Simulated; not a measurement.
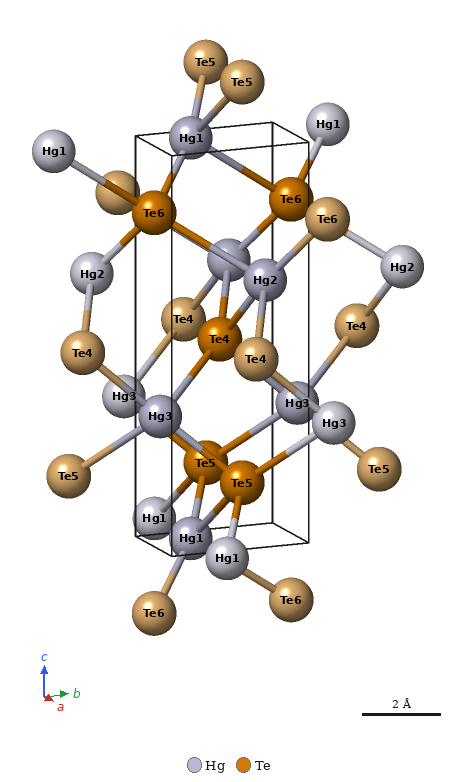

Fig. 1: The structure as given in the input (ball-and-stick view of the cell of the calculation, seen slightly off an axis; neighbours outside the cell are drawn fainter; atoms are numbered from 1 in the order of the input). Near neighbours in the crystal (not all of them lie inside the picture): Hg has 4 Te at 2.74 to 3.36 Å; Te has 4 Hg at 2.74 to 3.36 Å.

## Geometry relaxation of HgTe

- system: HgTe (P3₁21, 6 atoms in the cell)
- method: DFT PBE, scalar-relativistic, plane waves, PAW, no spin polarisation

The structure derives from a Materials Project entry. Figures and captions count atoms from 1; the log counts them from 0 in places.

### Output
```
Engine: dft, x86_64-unknown-linux-gnu
Pseudopotentials: kind: paw
Pseudopotential: Hg, paw, valence charge 20, recommended cutoff 420 eV (normal), Hg.paw
Pseudopotential: Te, paw, valence charge 16, recommended cutoff 420 eV (normal), Te.paw
Functional definition: PBE
  parameter kappa = 0.804
  parameter beta = 0.06672455060314922
  exchange = pbe_x(kappa = kappa, mu = beta*pi^2/3)
  correlation = pbe_c(beta = beta)
Crystal: 6 atoms, lattice volume = 201.445 Å³
Basis set: ecut = 420 eV, 3929 PW (Γ), exchange–correlation on 64×64×144 points (8 copies of the dense FFT grid, shifted against one another)
Bands: 65, of which v1, the nominal top of the filled ones, is band 54 counted from 1 (53 counted from 0)
Symmetry: 6 space group operations
Space group: P3121 (ITA 152), of the structure as read, at distance tolerance 5.9e-5 Å
k-points: 69 of 576 (time reversal used)
Non-local potential: Hg, projectors of the file, l = 0: 3, l = 1: 2, l = 2: 2, l = 3: 1
Non-local potential: Te, projectors of the file, l = 0: 2, l = 1: 2, l = 2: 2, l = 3: 2
PAW form: soft (Blöchl's): semilocal exchange-correlation on the pseudo side does not see the compensation charge
PAW one-centre angular grid: Hg, 590 points (default); XC on 64 Gauss nodes
PAW one-centre angular grid: Te, 590 points (default); XC on 64 Gauss nodes
Initial density: superposition of atomic densities (neutral atoms: chi_scale 0, normalization atom), corrected by the library's trained network
Initial wavefunctions: pseudopotential atomic-orbital guess
Functional: x = pbe(κ = 0.804, μ = 0.2195149727645171), c = pbe(β = 0.06672455060314922)
SCF iter   1: F=—  HF=-62380.905910 eV  |F-HF|=—  |Δ(HF+E_count)|=         —  Δρ=1.17e-3  dr2=3.62e-3  ethr=1.77e-3  ⟨swp⟩=6.7  Hψ=17659  notcnv=0  defer=29
preconditioner: auto → Resta (q_TF=auto, 2.459 Å⁻¹)  ε∞=4.8  [insulator: Δε(μ)=0.600 eV  Ē_g=9.902 eV  σ=0.020 eV  W_gap=1.00  n_scr=50 (ndim 8)  ℏωp=19.2 eV  f_vac=0.080  D(μ)=0.00/eV (n_scr^D=0)  ε∞_Penn≈4.8]
SCF iter   2: F=—  HF=-62380.907629 eV  |F-HF|=—  |Δ(HF+E_count)|=   1.72e-3  Δρ=5.91e-4  dr2=6.39e-4  ethr=3.35e-6  ⟨swp⟩=3.1  Hψ=9020  notcnv=0  defer=347
SCF iter   3: F=—  HF=-62380.908083 eV  |F-HF|=—  |Δ(HF+E_count)|=   4.54e-4  Δρ=2.07e-4  dr2=9.90e-5  ethr=5.92e-7  ⟨swp⟩=2.3  Hψ=6323  notcnv=0  defer=347
SCF iter   4: F=—  HF=-62380.908289 eV  |F-HF|=—  |Δ(HF+E_count)|=   2.06e-4  Δρ=5.00e-5  dr2=5.94e-6  ethr=9.17e-8  ⟨swp⟩=2.0  Hψ=5991  notcnv=0  defer=347
SCF iter   5: F=—  HF=-62380.908294 eV  |F-HF|=—  |Δ(HF+E_count)|=   5.38e-6  Δρ=1.63e-5  dr2=6.02e-7  ethr=5.50e-9  ⟨swp⟩=2.0  Hψ=5991  notcnv=0  defer=347
SCF iter   6: F=-62380.908295 eV  HF=-62380.908295 eV  |F-HF|=2.55e-8  |Δ(HF+E_count)|=   5.55e-7  Δρ=4.67e-6  dr2=4.66e-8  ethr=9.26e-11  ⟨swp⟩=15.8  Hψ=35130  notcnv=0
SCF 1 converged in 6 iterations: F = -62380.908295 eV  dr2 = 4.66e-8
  greatest PAW one-centre occupation: 1.000 electrons in one spin orbital (limit 2), on the Hg atom at site 2 (counted from 0), in its partial waves of l = 0
relax step   1: F+E_penalty+E_count = -62380.90829507 eV  Δ(F+E_penalty+E_count) = +0.000e0 eV  max|allowed force component| = 4.218e-3 eV/Å  Δτ_max = 0.0000 Å  P = +0.012 GPa  Ω = 201.445 Å³  (6 SCF iters, dr2 threshold 1.00e-7 eV, accepted)
Initial density: handed on by an earlier stage of this run
Initial wavefunctions: pseudopotential atomic-orbital guess (no wavefunctions were taken with the density)
iter 1 solved again at ethr=3.90e-7 eV; its pass at ethr=3.10e-3 eV (dr2=4.22e-4 eV) is discarded
SCF iter   1: F=—  HF=-62380.908167 eV  |F-HF|=—  |Δ(HF+E_count)|=         —  Δρ=4.77e-6  dr2=4.58e-8  ethr=3.90e-7  ⟨swp⟩=4.0  Hψ=29807  notcnv=0
eigensolver tolerance schedule: the retry pair's looser diagonalisation over-reported the residual by 9209.50 of it (diagonalisation noise at an unbounded share of the residual, at the tolerance the schedule requests for it); recorded, not acted on — ethr = c·dr2/N_el stays at c = 1.0e-1
preconditioner: auto → Resta (q_TF=auto, 2.459 Å⁻¹)  ε∞=4.8  [insulator: Δε(μ)=0.596 eV  Ē_g=9.904 eV  σ=0.020 eV  W_gap=1.00  n_scr=50 (ndim 8)  ℏωp=19.2 eV  f_vac=0.079  D(μ)=0.00/eV (n_scr^D=0)  ε∞_Penn≈4.8]
SCF iter   2: F=—  HF=-62380.908295 eV  |F-HF|=—  |Δ(HF+E_count)|=   1.28e-4  Δρ=2.43e-6  dr2=1.82e-8  ethr=4.24e-11  ⟨swp⟩=3.3  Hψ=9933  notcnv=0
SCF iter   3: F=—  HF=-62380.908295 eV  |F-HF|=—  |Δ(HF+E_count)|=   1.89e-8  Δρ=9.66e-7  dr2=3.55e-9  ethr=1.69e-11  ⟨swp⟩=2.0  Hψ=6263  notcnv=0
SCF iter   4: F=—  HF=-62380.908295 eV  |F-HF|=—  |Δ(HF+E_count)|=   4.50e-9  Δρ=3.93e-7  dr2=3.62e-10  ethr=3.28e-12  ⟨swp⟩=2.0  Hψ=6348  notcnv=0
SCF iter   5: F=-62380.908295 eV  HF=-62380.908295 eV  |F-HF|=1.46e-11  |Δ(HF+E_count)|=  3.06e-10  Δρ=1.11e-7  dr2=3.13e-11  ethr=1.00e-12  ⟨swp⟩=5.2  Hψ=23101  notcnv=0
SCF 2 converged in 5 iterations: F = -62380.908295 eV  dr2 = 3.13e-11
  greatest PAW one-centre occupation: 1.000 electrons in one spin orbital (limit 2), on the Hg atom at site 1 (counted from 0), in its partial waves of l = 0
relax step   2: F+E_penalty+E_count = -62380.90829508 eV  Δ(F+E_penalty+E_count) = -1.532e-8 eV  max|allowed force component| = 4.229e-3 eV/Å  Δτ_max = 0.0000 Å  P = +0.012 GPa  Ω = 201.445 Å³  stress off target by 2.93e-2 GPa  SCF on the basis re-selected at this cell (its energy is not comparable with the rows above)  (5 SCF iters)
```

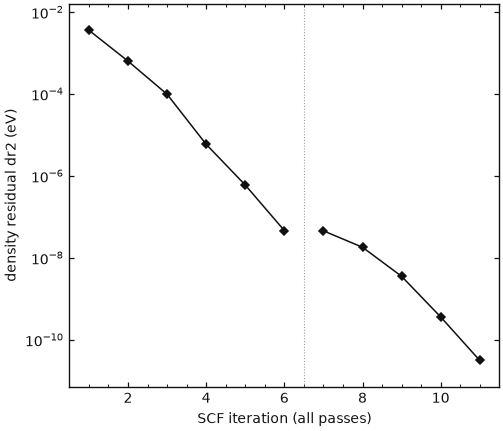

Fig. 2: Convergence of the self-consistent field: density residual dr2 against the SCF iteration. The dotted lines part the SCF passes of the relaxation: geometry steps, rejected trials and re-solves on a re-selected basis. The passes take 6 and 5 iterations.

```
basis re-selected at this cell: Δ(F+E_penalty+E_count) = -1.532e-8 eV, ΔP = +0.000 GPa vs the last step (what re-selecting the basis moved, of the pressure what is left beyond the Pulay correction that the steps carried, after the strain that the cell walked since its last selection, with what the two solves' SCF thresholds leave and, on support functions, any second-order correction that the steps lacked; it is no measure of the basis error at this ecutwfc). This SCF's stress stands 2.93e-2 GPa from its target on what of the cell is left free (relax.cell.stress_tol is 5.00e-2 GPa) and its largest allowed force component is 4.23e-3 eV/Å (relax.f_tol is 5.00e-3 eV/Å): within both
SCF converged after 5 iterations
Free energy (F): -62380.908295 eV
Harris-Foulkes:  -62380.908295 eV  (|F-HF|=1.46e-11)
Internal energy: -62380.908295 eV  (E = F + TS)
E sigma→0 (E₀):  -62380.908295 eV
Fermi energy:    8.927068 eV
--- Per-component energies (eV) ---
  E_band       = -2295.462886
  E_kinetic    = 2349.211995
  E_local      = -13643.114884  (includes V_loc(G=0)·N_el)
  E_nonlocal   = -713.436761
  E_hartree    = 6636.415061
  E_xc         = -1031.916458
  E_vxc        = -1096.120549  (∫ρ·V_xc dr)
  E_paw        = -43820.584523  (= ΣΔE_a)
  E_vpaw       = -2464.834986  (= ΣTr[D̂ρ^β])
  E_aug_tail   = 0.002238  (compensation charges beyond the density's cutoff)
  E_ewald      = -12157.484963
  E_smearing   = -0.000000  (= −TS)
  E_closure    = -0.000000  (closes the sum)
  Σ components = -62380.908295   (vs F -62380.908295, Δ=0.00e0)
--- Forces (eV/Å), atoms counted from 1 ---
  atom   1  Hg    -0.00111284    -0.00192749     0.00000000
  atom   2  Hg    -0.00111284     0.00192749    -0.00000000
  atom   3  Hg     0.00222568     0.00000000    -0.00000000
  atom   4  Te     0.00211467     0.00366272    -0.00000000
  atom   5  Te     0.00211467    -0.00366272     0.00000000
  atom   6  Te    -0.00422934    -0.00000000     0.00000000
  max |Σ_I F_I| component: 4.63e-17 eV/Å
--- Stress (GPa, compression-positive) ---
        0.029260       0.000000       0.000000
        0.000000       0.029260      -0.000000
        0.000000      -0.000000      -0.023650
  P = ⅓ Tr σ = 0.0116 GPa (0.116 kbar)
--- Band table (eV; the first three rows and the last of 69) ---
  k-point 0: bands = ["-106.0555", "-106.0555", "-106.0555", "-54.5914", "-54.5914", "-54.5913", "-54.4662", "-54.4662", "-54.4662", "-54.4576", "-54.4576", "-54.4575", "-27.9410", "-27.9410", "-27.9401", "-27.9386", "-27.9385", "-27.9385", "-27.8455", "-27.8455", "-27.8455", "-27.8008", "-27.8006", "-27.8006", "-27.7852", "-27.7852", "-27.7849", "-3.0545", "-2.2475", "-2.2475", "1.4931", "1.4931", "1.7598", "1.7802", "1.7802", "1.9086", "1.9861", "1.9861", "1.9873", "2.1596", "2.1596", "2.1860", "2.2181", "2.2181", "2.2418", "4.2781", "4.2781", "6.7423", "6.9851", "7.4296", "7.4296", "8.4390", "8.4390", "8.4848", "9.2250", "10.7488", "10.7488", "11.7014", "11.7014", "12.5655", "13.1623", "13.1623", "13.9331", "15.1399", "15.4136"]
  k-point 1: bands = ["-106.0555", "-106.0555", "-106.0555", "-54.5914", "-54.5914", "-54.5913", "-54.4662", "-54.4662", "-54.4662", "-54.4576", "-54.4576", "-54.4575", "-27.9412", "-27.9408", "-27.9402", "-27.9385", "-27.9385", "-27.9385", "-27.8455", "-27.8455", "-27.8455", "-27.8008", "-27.8007", "-27.8006", "-27.7852", "-27.7851", "-27.7850", "-2.9954", "-2.5604", "-1.9689", "1.2831", "1.6315", "1.7350", "1.7888", "1.8340", "1.9212", "1.9440", "1.9861", "2.0063", "2.1511", "2.1761", "2.1766", "2.2036", "2.2343", "2.2450", "3.9579", "4.8210", "6.2552", "7.2122", "7.3940", "7.4360", "8.3435", "8.4246", "8.5688", "9.5043", "10.4894", "10.8252", "11.2607", "12.4260", "12.6107", "12.9175", "13.4692", "13.8732", "14.9252", "15.0864"]
  k-point 2: bands = ["-106.0555", "-106.0555", "-106.0555", "-54.5914", "-54.5914", "-54.5914", "-54.4662", "-54.4662", "-54.4662", "-54.4576", "-54.4576", "-54.4576", "-27.9412", "-27.9404", "-27.9404", "-27.9385", "-27.9385", "-27.9385", "-27.8455", "-27.8455", "-27.8455", "-27.8007", "-27.8007", "-27.8006", "-27.7853", "-27.7850", "-27.7850", "-2.8241", "-2.8241", "-1.8508", "1.1779", "1.6894", "1.6894", "1.8077", "1.9045", "1.9045", "1.9158", "1.9974", "1.9974", "2.1598", "2.1598", "2.1856", "2.1962", "2.2448", "2.2448", "3.8559", "5.5242", "5.5242", "7.3676", "7.3676", "7.3767", "8.3481", "8.3481", "8.6291", "10.0358", "10.0358", "10.7994", "11.1496", "12.7207", "12.7207", "13.3251", "13.3251", "13.6481", "14.7672", "14.7672"]
  k-point 68: bands = ["-106.0555", "-106.0555", "-106.0555", "-54.5915", "-54.5914", "-54.5914", "-54.4662", "-54.4662", "-54.4662", "-54.4576", "-54.4576", "-54.4576", "-27.9417", "-27.9402", "-27.9402", "-27.9385", "-27.9385", "-27.9382", "-27.8453", "-27.8453", "-27.8453", "-27.8007", "-27.8006", "-27.8006", "-27.7853", "-27.7853", "-27.7846", "-2.3078", "-2.3078", "-2.0778", "1.2723", "1.8626", "1.8626", "1.8981", "1.9771", "1.9771", "1.9866", "2.0660", "2.0660", "2.2194", "2.2286", "2.2286", "2.2665", "2.3338", "2.3338", "3.9114", "4.2492", "4.2492", "6.1062", "6.1062", "6.4962", "6.4962", "6.7522", "7.8108", "10.4224", "10.7833", "10.7833", "12.5219", "12.6300", "12.6300", "14.0515", "14.4805", "14.4805", "15.1591", "16.4281"]
--- Relaxed structure (1 steps of the walk, 1 accepted, 1 SCFs on fresh bases) ---
  F+E_penalty+E_count = -62380.90829508 eV   max|allowed force component| = 4.229e-3 eV/Å   (the final SCF, on the basis selected at the relaxed cell)
  cell:  # Å, volume = 201.4453 Å³
    - [4.725751923214799, 0.0, 0.0]
    - [-2.3628759616073993, 4.092621217487183, 0.0]
    - [0.0, 0.0, 10.4156076796]
  atoms:
    - { symbol: Hg, position: [0.3186779444000001, 0.3186779444000001, 0.0] }
    - { symbol: Hg, position: [0.0, 0.6813220556, 0.6666666666666666] }
    - { symbol: Hg, position: [0.6813220556, 0.0, 0.3333333333333333] }
    - { symbol: Te, position: [0.486601704, 0.4866017040000001, 0.5] }
    - { symbol: Te, position: [0.0, 0.513398296, 0.16666666666666666] }
    - { symbol: Te, position: [0.513398296, 0.0, 0.8333333333333333] }
```

### Trajectory as extended XYZ (Å, eV, eV/Å), 2 frames, from step=1 to step=2
```
6
Lattice="4.7258 0.0000 0.0000 -2.3629 4.0926 0.0000 0.0000 0.0000 10.4156" Properties=species:S:1:pos:R:3:forces:R:3 step=1 energy=-62380.90830 pressure_GPa=0.01
Hg    0.7530    1.3042    0.0000   -0.0011  -0.0019   0.0000
Hg   -1.6099    2.7884    6.9437   -0.0011   0.0019   0.0000
Hg    3.2198    0.0000    3.4719    0.0022   0.0000   0.0000
Te    1.1498    1.9915    5.2078    0.0021   0.0037   0.0000
Te   -1.2131    2.1011    1.7359    0.0021  -0.0037   0.0000
Te    2.4262    0.0000    8.6797   -0.0042   0.0000   0.0000
6
Lattice="4.7258 0.0000 0.0000 -2.3629 4.0926 0.0000 0.0000 0.0000 10.4156" Properties=species:S:1:pos:R:3:forces:R:3 step=2 energy=-62380.90830 pressure_GPa=0.01
Hg    0.7530    1.3042    0.0000   -0.0011  -0.0019   0.0000
Hg   -1.6099    2.7884    6.9437   -0.0011   0.0019   0.0000
Hg    3.2198    0.0000    3.4719    0.0022   0.0000   0.0000
Te    1.1498    1.9915    5.2078    0.0021   0.0037   0.0000
Te   -1.2131    2.1011    1.7359    0.0021  -0.0037   0.0000
Te    2.4262    0.0000    8.6797   -0.0042   0.0000   0.0000
```

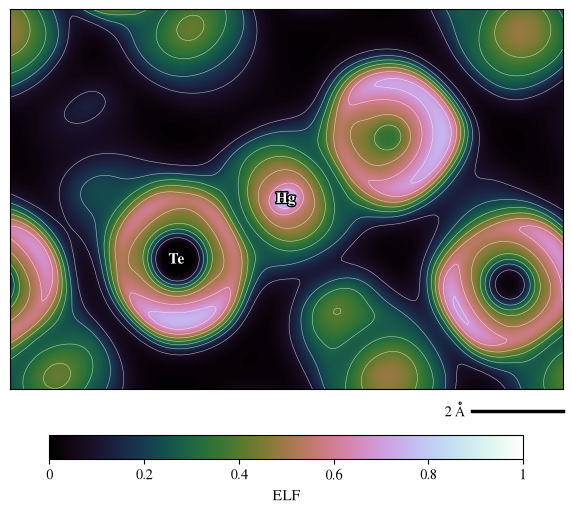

Fig. 3: Electron localisation function on the (111) plane of the conventional cell. Atoms in the plane: Hg and Te. Hg–Te (2.74 Å): the ELF peaks at about 0.60 in the valence shell of Te, 1.2 Å from its nucleus, and drops to about 0.30 between the two atoms. The strong features right at Hg lie inside the PAW spheres (semicore, d or f shells) and say nothing about bonding. In a PAW calculation such maps are meaningful between the atoms, not at the nuclei.

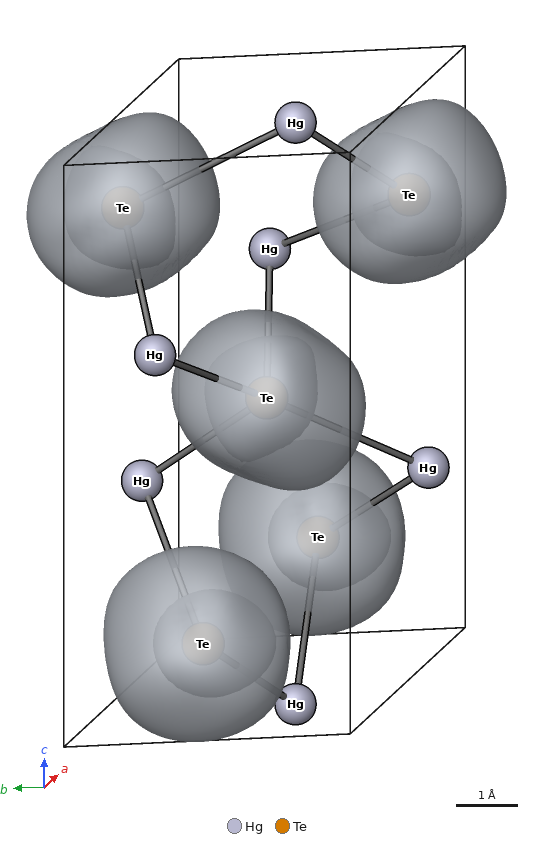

Fig. 4: Isosurface of the electron localisation function at 0.5 (grey), seen at an oblique angle. Core shells and regions of very low density are left out. Sticks mark near contacts. The outline is the cell set on symmetry axes. Profiles from the grid: Hg–Te (2.74 Å): the ELF peaks at about 0.60 in the valence shell of Te, 1.2 Å from its nucleus, and drops to about 0.30 between the two atoms.

This output came from the following input.

### The input
```yaml
crystal:
  lattice:
    - [4.7257519232, 0.0, 0.0]
    - [-2.3628759616, 4.0926212175, 0.0]
    - [0.0, 0.0, 10.4156076796]
  atoms:
    - { symbol: Hg, position: [0.3186779444, 0.3186779444, 0.0] }
    - { symbol: Hg, position: [0.0, 0.6813220556, 0.6666666667] }
    - { symbol: Hg, position: [0.6813220556, 0.0, 0.3333333333] }
    - { symbol: Te, position: [0.486601704, 0.486601704, 0.5] }
    - { symbol: Te, position: [0.0, 0.513398296, 0.1666666667] }
    - { symbol: Te, position: [0.513398296, 0.0, 0.8333333333] }
basis:
  ecutwfc: 420
kpoints:
  mp_grid: { grid: [12, 12, 4] }
hamiltonian:
  xc: pbe
scf:
  occupations: { method: gaussian, width: 0.02 }
output:
  forces: true
  stress: true
  eigenvalues: true
  write_density: true
  write_potential: true
  elf: true
  volumetric_format: npy
relax:
  adjacent_minimum: "off"
  f_tol: 0.005
  max_steps: 80
  cell: { stress_tol: 0.05 }
```

Launch command:
```bash
dft run input.yaml --threads 1 --pin off --max-ram 2560MiB --backend cpu --events-out ev --progress --plain --runs-dir out
```

### Key numbers

```tsv
quantity	value
outcome	converged
space group (tolerance 0.01 Å)	P3₁21 (152)
electrons treated	108
free energy	−62380.9083 eV
Fermi energy	8.927 eV
gap on the k-point mesh	0.60 eV
pressure	0.01 GPa
final volume	201.45 Å³
largest force (length of the vector) at the end	0.004 eV/Å
final cell	a = 4.726 Å, b = 4.726 Å, c = 10.416 Å, α = 90.00°, β = 90.00°, γ = 120.00°
hardware	1 thread of Intel Xeon @ 2.50GHz (Skylake/Cascade Lake), 189 GiB of memory available, shared host
wall time	5.1 min
peak memory	0.87 GiB
```

Spin–orbit coupling is left out, which matters for Hg.
